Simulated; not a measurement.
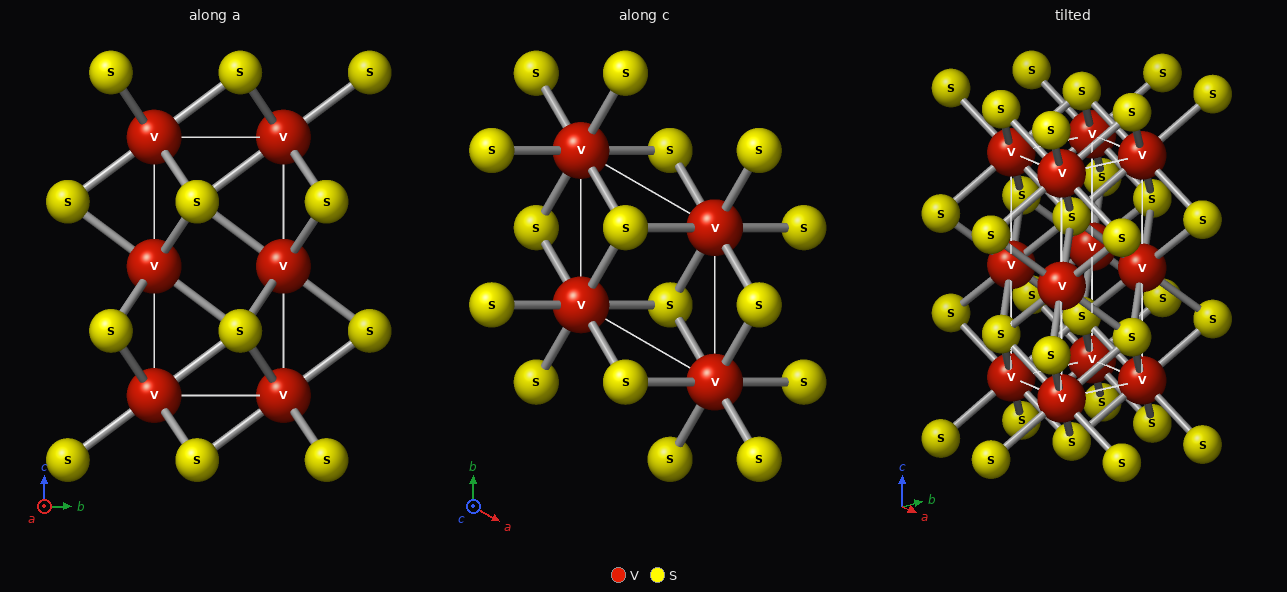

A ball-and-stick picture of a crystal structure, seen along the a axis, along the c axis and slightly off an axis. Lines trace the edges of the conventional unit cell. Some atoms of the next cells are drawn as well.

The composition is VS.

> To which structure type does it belong?

Nickel arsenide (NiAs) type.

> How many neighbours does V have, and of what kind?

Six S in an octahedral arrangement. Not all metal-metal contacts are counted.

> Give the coordination environment of S.

Six V in a distorted trigonal prismatic arrangement.

> How do the bonded atoms link up through the crystal?

The bonds build a three-dimensional framework.

Provenance: a structure as deposited in the Crystallography Open Database. Earlier steps of the study may have refined or changed the cell and positions. It went into a calculation with the program.

At this level of theory the cell isn't at rest (stretched, at -6 GPa), so its distances can differ from those at equilibrium, the more so the softer the solid.

Run time: the run behind this (8 atoms in its input) took 40 s of wall time on 2 threads of Arm Neoverse N1, with a peak memory of 0.61 GiB. Command: `dft run input.yaml --threads 2 --pin off --max-ram 5120MiB --backend cpu --events-out ev --progress --plain --runs-dir out`. The host was shared, and the program was a development build.
